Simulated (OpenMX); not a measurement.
## A series of single points on AuTe₂

System: AuTe₂ (C2/m, 3 atoms in the cell).
Method: Kohn-Sham DFT of a periodic cell, LDA, OpenMX 2013 LDA set, no spin polarisation (OpenMX 3.8.5).

The 7 runs differ only in the geometry, by an even scaling of the cell at fixed fractional positions. The structure derives from an entry of the Crystallography Open Database.

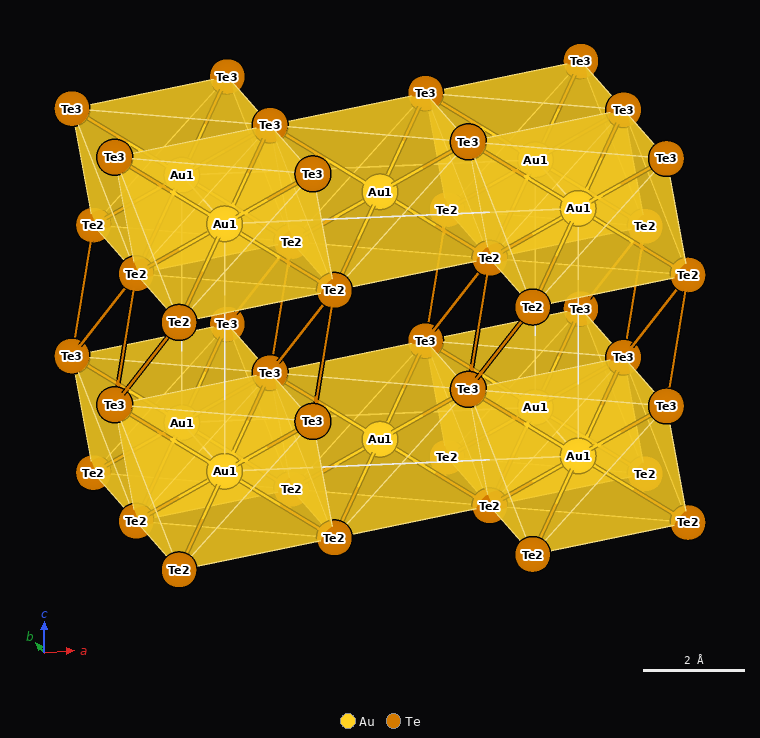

Figure 1. The structure of run 4 (polyhedral view of the cell 2 times as large as that of the calculation, set on its symmetry axes, seen slightly off an axis; polyhedra are completed across the faces of the cell; atoms are numbered from 1 in the order of the input). An atom can appear more than once, as a periodic image.

**Input of run 4**
```
System.CurrrentDirectory             ./
System.Name                          Te2Au
DATA.PATH                            ./DFT_DATA13
level.of.stdout                      1
level.of.fileout                     1
Species.Number                       2
<Definition.of.Atomic.Species
  Au  Au7.0-s3p2d2f1         Au_CA13
  Te  Te7.0-s3p2d2f1         Te_CA13
Definition.of.Atomic.Species>

Atoms.Number                         3
Atoms.SpeciesAndCoordinates.Unit     FRAC
<Atoms.SpeciesAndCoordinates
    1  Au    0.0000000000    0.0000000000    0.0000000000   8.500  8.500
    2  Te    0.3106500000    0.3106500000    0.7116700000   8.000  8.000
    3  Te    0.6893500000    0.6893500000    0.2883300000   8.000  8.000
Atoms.SpeciesAndCoordinates>

Atoms.UnitVectors.Unit               Ang
<Atoms.UnitVectors
     3.5973500000   -2.2073000000    0.0000000000
     3.5973500000    2.2073000000    0.0000000000
    -0.0033627501    0.0000000000    5.0702988849
Atoms.UnitVectors>

scf.XcType                           LDA
scf.SpinPolarization                 off
scf.ElectronicTemperature            580.226
scf.energycutoff                     500.0
scf.maxIter                          100
scf.EigenvalueSolver                 band
scf.Kgrid                            7 7 5
scf.Mixing.Type                      rmm-diisk
scf.Init.Mixing.Weight               0.05
scf.Min.Mixing.Weight                0.001
scf.Max.Mixing.Weight                0.3
scf.Mixing.History                   25
scf.Mixing.StartPulay                8
scf.criterion                        1.0e-8
scf.stress.tensor                    on
MD.Type                              nomd
Band.dispersion                      on
Band.Nkpath                          12
<Band.kpath
   15   0.000000  0.000000  0.000000    0.499958  0.499958 -0.911707  G Y
   10   0.499958  0.499958 -0.911707    0.086130  0.086130 -1.322561  Y F
   14   0.086130  0.086130 -1.322561    0.500000  0.500000 -0.500000  F L
    5   0.500000  0.500000 -0.500000    0.655965  0.344035 -0.500000  L I
   11   0.344035 -0.344035  0.500000    0.000000  0.000000  0.500000  I1 Z
   17   0.000000  0.000000  0.500000    0.913787  0.913787  0.499146  Z H
    4   0.913787  0.913787  0.499146    0.913870  0.913870  0.322561  H F1
   10   0.086213 -0.913787 -0.499146    0.500042 -0.499958 -0.088293  H1 Y1
    4   0.500042 -0.499958 -0.088293    0.500000 -0.500000  0.000000  Y1 X
   15   0.500000 -0.500000  0.000000    0.000000  0.000000  0.000000  X G
   11   0.000000  0.000000  0.000000    0.500000  0.000000 -0.500000  G N
    9   0.500000  0.000000  0.000000    0.000000  0.000000  0.000000  M G
Band.kpath>
```

Command:
```bash
openmx Te2Au.dat -nt 1 > Te2Au.std
```

Run 5 has the same physical settings and fractional positions; its lattice vectors (Å) are:
```
   3.621174   -2.221918    0.000000
   3.621174    2.221918    0.000000
  -0.003385    0.000000    5.103878
```

**Results, with one run withheld**

```tsv
run	volume per atom (Å³)	free energy per atom, from the lowest run given (meV)
1	25.230	9.28
2	25.767	1.57
3	26.303	0.00
4	26.840	3.91
5	27.377	?
6	27.914	25.64
7	28.451	42.42
```

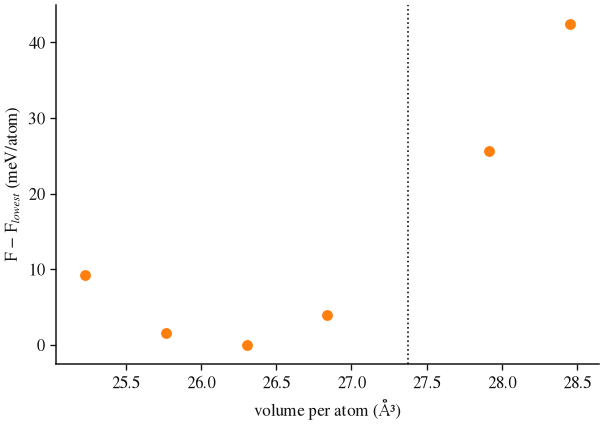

Figure 2. Free energy per atom of the runs given; the dotted line marks run 5.

Estimate the energy of run 5 from the others.

A cubic polynomial in V^(−2/3) (the Birch–Murnaghan form), fitted to the 6 runs given, misses them by at most 0.01 meV per atom. With x = V^(−2/3) − 0.11191 Å⁻², it reads F = 2.5112 − 3493.3 x + 1.1433e+06 x² + 4.9553e+06 x³ (meV per atom). At run 5 it gives 12.64 meV per atom, and the run itself gives 12.68. The fit has its minimum at 26.179 Å³ per atom, where V d²F/dV² gives 81.6 GPa. Cell shape and fractional positions are held, so this is the stiffness under even scaling; the relaxed bulk modulus wasn't computed.

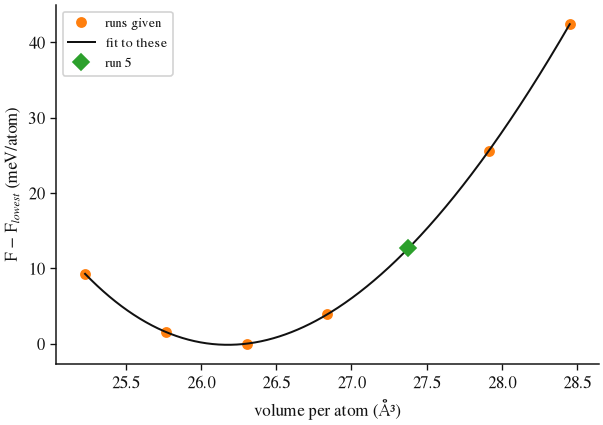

Figure 3. The fit and the withheld run.

**Some lines of the output (run 5)**
```
[...]
  Cell_Volume =    554.248202148736 (Bohr^3)
        Total energy (Hartree) at MD = 1
   kloop=0
   kloop=1
   kloop=122
```

Notes: Points of doubt noted for this run: few d functions beyond semicore. Spin–orbit coupling is left out, which matters for Au. With a small basis of atomic orbitals these values can differ much from converged plane-wave results.

Wall time of the runs with 3 atoms in the input: LDA single point (6 runs), 2.5 to 3 min each; LDA band structure, 2.9 min. They ran on one thread of Arm Neoverse V1. The times give a sense of scale, and aren't a controlled comparison. The hosts were shared with other jobs.
